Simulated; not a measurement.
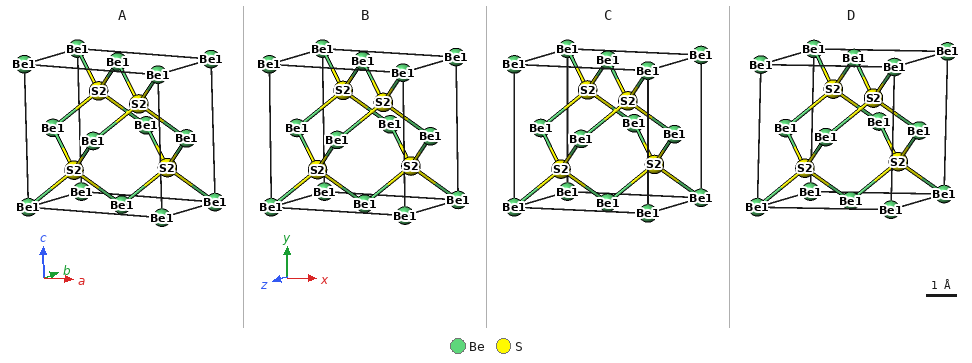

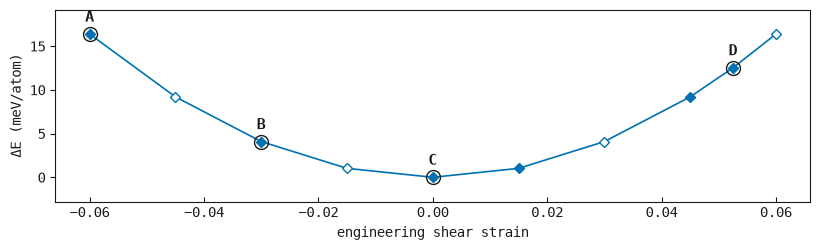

A crystal of BeS (F-43m): the cell is strained in shear in the xy plane, with the atoms kept at their fractional coordinates. x, y and z are the Cartesian axes of the input. The lettered frames are marked on the plot. Hollow markers are points alike by symmetry, not computed again. The picture is a ball-and-stick view of the conventional cell (4 times the calculation's cell), seen slightly off an axis. Lengths and directions refer to the drawn axes.

Method: DFT r2SCAN, scalar-relativistic, plane waves, PAW. Set-up: plane-wave cutoff 500 eV; k-point mesh 8 × 8 × 8; occupations gaussian; smearing width 0.05 eV; no spin polarisation. Energies (free energies at the smearing named) are counted from the cell as listed in its source, which wasn't relaxed.

Read off the main features of the energy profile.

Answer. The lowest computed point lies at the strain 0.00 (0.0 meV/atom). The end points stand at 16.4 meV/atom (−0.06) and 16.4 meV/atom (0.06). The unrelaxed reference is under a pressure of 1.1 GPa. The distortion takes the space group from F-43m to Imm2. At the strain −0.06 the cell of the drawing goes a 4.850 → 4.852 Å, c 4.850 → 4.852 Å, β 90.0° → 93.4°.

The computed points:

```
engineering shear strain  ΔE (meV/atom)
                 −0.0600           16.4
                 −0.0450            9.2
                 −0.0300            4.1
                 −0.0150            1.0
                  0.0000            0.0
                  0.0150            1.0
                  0.0300            4.1
                  0.0450            9.2
                  0.0525           12.5
                  0.0600           16.4
```

Points that are alike by symmetry were computed once.

Run times: 6 of the runs behind this (r2SCAN single point; inputs of 2 atoms) took 2.5 to 6.5 s of wall time each (median 6.3 s), on one thread (processor not recorded). The program was a development build.
